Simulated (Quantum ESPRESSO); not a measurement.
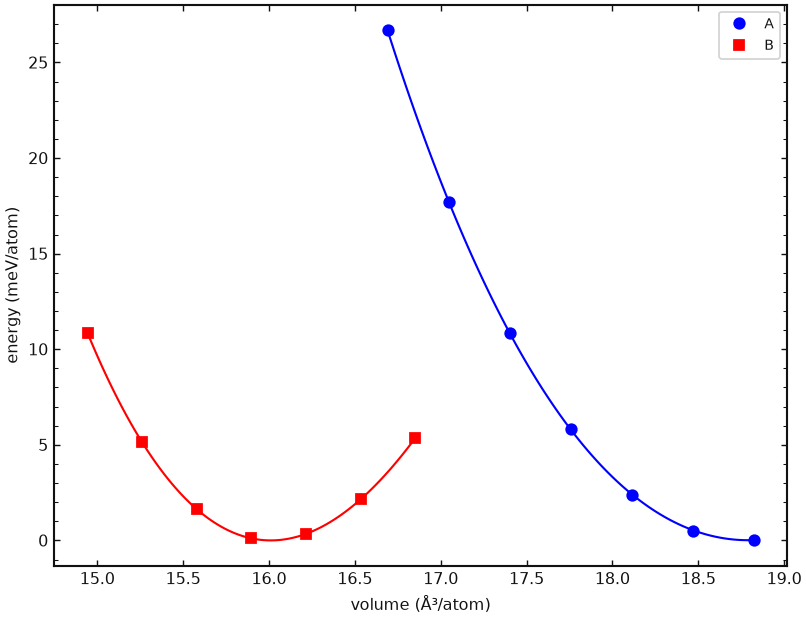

The figure compares two calculations of the energy against volume, each curve from its own zero. The first is for LiAg, space group Pm-3m (No. 221).

The cell holds 2 atoms.

Method: plane-wave DFT, no spin polarisation; energies at scaled volumes of the given cell, shape and fractions fixed, counted from the fit's minimum, third-order Birch-Murnaghan fit (Quantum ESPRESSO 7.5). Level: PBE.

```tsv
setting	value
k mesh	8×8×8
occupations	Fermi–Dirac
smearing width	0.05 eV
potentials	SSSP 1.3 efficiency PBE
wave cutoff	816.3 eV
density cutoff	5987 eV
```

In the second, Ag is replaced by Hg on all its sites, which gives LiHg in the same structure.

**Which of A and B is the second calculation, and what did the change do?**

A. The equilibrium volume rises from 16.01 to 18.79 Å³/atom (+17 %) and the bulk modulus falls from 42.8 to 29.5 GPa (−31 %).

For LiHg, limits of the calculation: the fit and the printed pressures may not fully agree, or the minimum may lie near the end of the range; spin-orbit coupling left out, heavy elements.

V0 and the bulk modulus come from third-order Birch–Murnaghan fits.

Of two timed runs behind this (PBE equation of state; inputs of 2 atoms), the shorter took 1.9 min of wall time and the longer 2.3 min, on one thread of Arm Neoverse V1. Launch command: `OMP_NUM_THREADS=1 pw.x -in pw.in > pw.out`. The hosts were shared, so the times are rough.
